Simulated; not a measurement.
# Calculations on AlRu

## 1. Relaxation

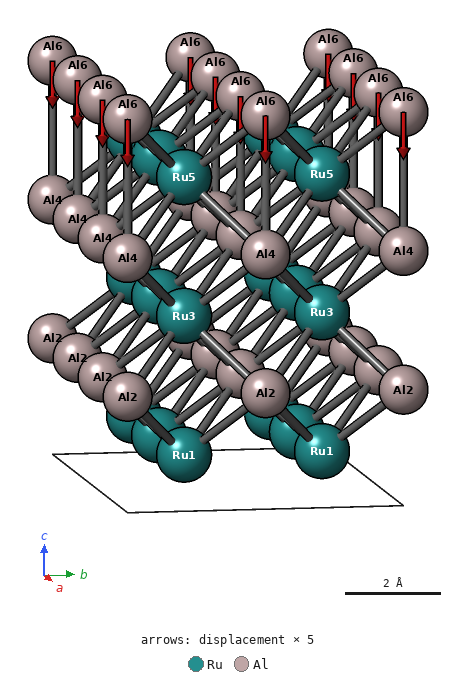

This is a constrained relaxation of a slab of composition AlRu (cut from the Pm-3m phase). The starting structure is drawn; red arrows show the displacements, 5 times their true length.

The picture is a ball-and-stick view of the 3 × 2 repeat of the cell, outlined in the plane, without the vacuum, seen slightly off an axis.

Case: clean slab, lower half held. The slab is the (1 0 0) face of AlRu. 3 atoms are held fixed.

Theory: DFT PBEsol, scalar-relativistic, plane waves, PAW. Settings: plane-wave cutoff 420 eV; k-point mesh 10 × 10 × 1; occupations gaussian; smearing width 0.1 eV; no spin polarisation; dipole correction; atoms relaxed in a fixed cell; force threshold 0.03 eV/Å; at most 70 steps.

**Which element moves most?**

Aluminium: up to 0.21 Å, against 0.02 Å for ruthenium.

**What did the optimiser do to the structure, and how much energy did it gain?**

Over 3 accepted moves (4 points after the start) the energy falls by 0.183 eV per cell of the calculation. Largest force component left free by the constraints: 1.4 eV/Å at the start, 0.014 eV/Å at the end. 1 step only repeated the SCF at the same geometry. Al6 moves most: 0.21 Å along the normal (−c). By element the largest moves are Al 0.21 Å, Ru 0.02 Å. The cell doesn't change. Near-neighbour distances that change, for instance: Al4–Al6 2.976 → 2.788 Å, Ru5–Al6 2.578 → 2.451 Å, Al4–Ru5 2.578 → 2.603 Å, Ru3–Al4 2.578 → 2.566 Å. Bond angles that change, for instance: Ru5–Al6–Ru5 109.5° → 118.4°, Ru5–Al6–Ru5 70.5° → 74.8°.

## 2. Relaxation

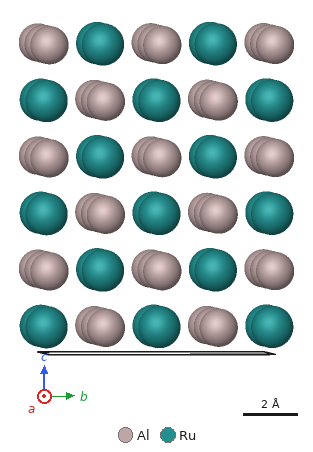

A slab of composition AlRu (cut from the Pm-3m phase), before the relaxation. Style: spheres-only. Shown: the 2 × 2 repeat of the cell, outlined in the plane, without the vacuum, from a free direction.

Case: (1 1 0) slab, atoms relaxed. The slab is the (1 1 0) face of AlRu.

The calculation used an electronic-structure code, DFT r2SCAN, scalar-relativistic, plane waves, PAW.

Input
```yaml
crystal:
  lattice:
    - [2.9826244057, 0.0, 0.0]
    - [0.0, 4.218067886, 0.0]
    - [0.0, 0.0, 25.545169715]
  atoms:
    - { symbol: Al, position: [0.0, 0.5, 0.2935975796] }
    - { symbol: Ru, position: [0.5, 0.0, 0.2935975796] }
    - { symbol: Al, position: [0.0, 0.0, 0.3761585478] }
    - { symbol: Ru, position: [0.5, 0.5, 0.3761585478] }
    - { symbol: Al, position: [0.0, 0.5, 0.4587195159] }
    - { symbol: Ru, position: [0.5, 0.0, 0.4587195159] }
    - { symbol: Al, position: [0.0, 0.0, 0.5412804841] }
    - { symbol: Ru, position: [0.5, 0.5, 0.5412804841] }
    - { symbol: Al, position: [0.0, 0.5, 0.6238414522] }
    - { symbol: Ru, position: [0.5, 0.0, 0.6238414522] }
    - { symbol: Al, position: [0.0, 0.0, 0.7064024204] }
    - { symbol: Ru, position: [0.5, 0.5, 0.7064024204] }
basis:
  ecutwfc: 500
kpoints:
  mp_grid: { grid: [12, 8, 1] }
hamiltonian:
  xc: r2scan
scf:
  occupations: { method: gaussian, width: 0.1 }
output:
  forces: true
  eigenvalues: true
relax:
  adjacent_minimum: "off"
  f_tol: 0.02
  max_steps: 60
efield:
  axis: 3
  dipole_correction: true
  ramp_width: 0.04
```

Launched with:
```bash
dft run input.yaml --threads 2 --pin off --max-ram 5120MiB --backend cpu --events-out ev --progress --plain --runs-dir out
```

Predict the outcome.

The largest moves, 0.044 Å, are those of Al1 and Al11. Al11 goes along the normal (−c). By element the largest moves are Al 0.044 Å, Ru 0.016 Å. The lattice vectors keep their values. Among the contacts that change: Al1–Ru4 2.583 → 2.560 Å, Al7–Ru10 2.583 → 2.570 Å. The energy falls by 8.5 meV per cell of the calculation in 2 geometry steps. Largest force component: 0.18 eV/Å at the start, 0.0071 eV/Å at the end. Cost: 5.2 min on 2 threads of Arm Neoverse V2, on a shared host, peak memory 1.5 GiB.

History of the run:

| step | E − E(0), meV/atom | largest force component, eV/Å |
| --- | --- | --- |
| 0 | 0.00 | 0.1805 |
| 1 | -0.67 | 0.0412 |
| 2 | -0.71 | 0.0071 |

## 3. A change

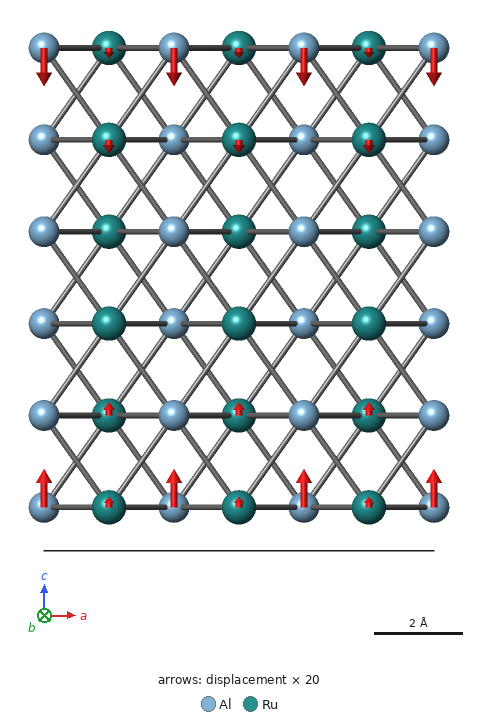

A (1 1 0) slab of AlRu as cut from the relaxed bulk. The red arrows show how the atoms are displaced, magnified 20 times. Style: ball-and-stick. Shown: the 3 × 2 repeat of the cell, outlined in the plane, without the vacuum, along the b axis.

Level of theory: DFT r2SCAN, scalar-relativistic, plane waves, PAW. (plane-wave cutoff 500 eV; occupations gaussian; smearing width 0.1 eV; no spin polarisation) The k-mesh is chosen for each cell (12×8×16, 12×8×1).

What was done to the structure, and with what result?

The atoms of the slab are relaxed at the bulk's in-plane cell. The surface energy (mean of the two faces) falls from 2.47 to 2.46 J/m². The top spacing, between the AlRu and AlRu planes, goes from 2.11 to 2.09 Å (−0.9 %), the bottom one (AlRu to AlRu) from 2.11 to 2.09 Å (−0.9 %). The top plane rumples by 0.03 Å. The work function of the top face goes from 4.75 to 4.76 eV. The cell stays as it was. The largest moves relative to the layer's centre, 0.044 Å, are those of Al atoms. By element the largest moves are Al 0.044 Å, Ru 0.016 Å. Some distances before and after: Al–Ru 2.583 → 2.560 to 2.586 Å.
